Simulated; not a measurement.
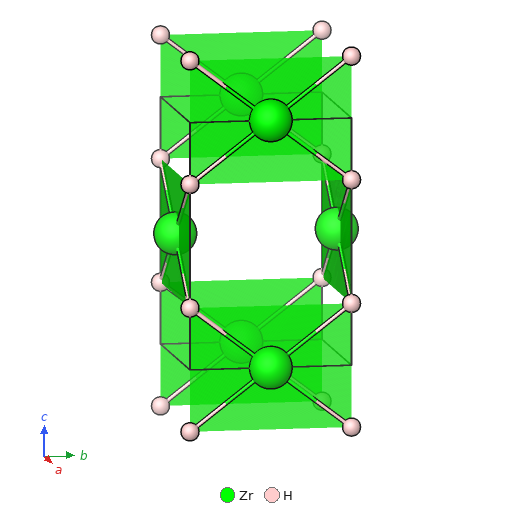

System: ZrH, space group P4_2/mmc (No. 131). The picture shows the cell.

Structure:
```xyz
4
Lattice="3.2428 0.0000 0.0000 0.0000 3.2428 0.0000 0.0000 0.0000 4.9480" Properties=species:S:1:pos:R:3 pbc="T T T"
Zr    0.0000    1.6214    0.0000
Zr    1.6214    0.0000    2.4740
H     0.0000    0.0000    3.7110
H     0.0000    0.0000    1.2370
```

How it was computed, with an electronic-structure code: all atoms of one element of a crystal moved along a line, all else fixed, by plane-wave density functional theory with PAW datasets, free energies less that of the undisturbed cell, pressure positive in compression; scalar-relativistic. Level: r2SCAN, no spin polarisation.

- wave cutoff: 500 eV
- k mesh: 14×14×10
- occupations: Gaussian
- smearing width: 0.15 eV
- k shift: (0, 0, 0) (mesh steps)
- start: as given
- moved element: Zr
- direction: (0.7071, −0.7071, 0) (Cartesian unit vector)

Describe the result: the energy change, force along the direction (sum over moved atoms) and pressure against displacement. The displacement takes the values −0.20, −0.10, 0.00, 0.05, 0.15 Å.

The energy rises on both sides of the starting structure, which is therefore the lowest of these points. The energy change is 0.2064 eV/cell at displacement −0.20 Å and 0.1170 eV/cell at 0.15 Å; the lowest computed point is at displacement 0.00 Å (0.0000 eV/cell). The force along the direction (sum over moved atoms) falls from 2.03 eV/Å at displacement −0.20 Å to −1.54 eV/Å at 0.15 Å, and changes sign near 0.00 Å. The pressure goes from 1.963 GPa at displacement −0.20 Å to 1.537 GPa at 0.15 Å, not monotonically, with a low of 0.981 GPa at 0.00 Å.

```tsv
displacement (Å)	energy change (eV/cell)	force along the direction (sum over moved atoms) (eV/Å)	pressure (GPa)
-0.20	0.2064	2.03	1.963
-0.10	0.0523	1.04	1.229
0.00	0.0000	0.00	0.981
0.05	0.0131	-0.52	1.043
0.15	0.1170	-1.54	1.537
```

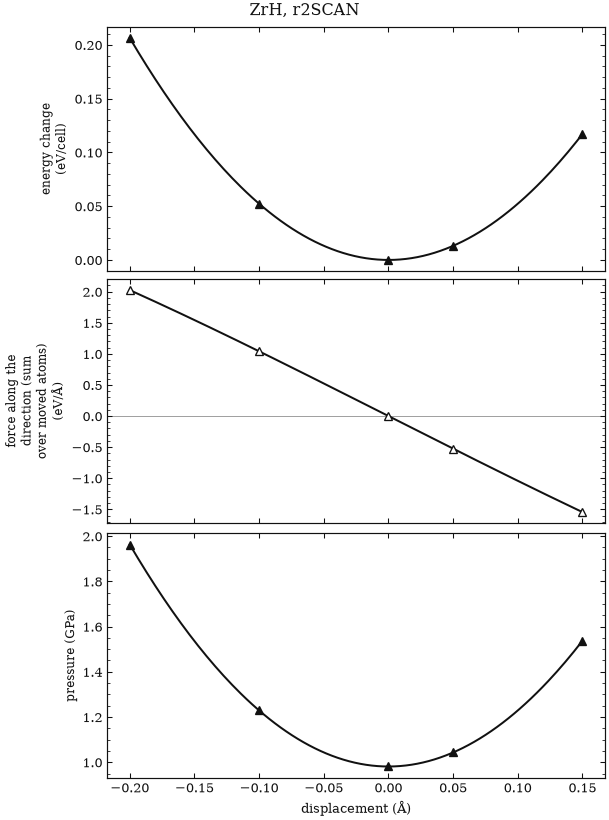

Note: reference crystal is not relaxed.

Time and hardware: 5 of the runs behind this (r2SCAN single point; inputs of 4 atoms) needed 24 to 50 s of wall time each (median 48 s), on one thread of Arm Neoverse V2. Launch command: `dft run input.yaml --threads 1 --pin off --max-ram 2560MiB --backend cpu --events-out ev --progress --plain --runs-dir out`. The hosts were shared, so the times are rough. The program was a development build.
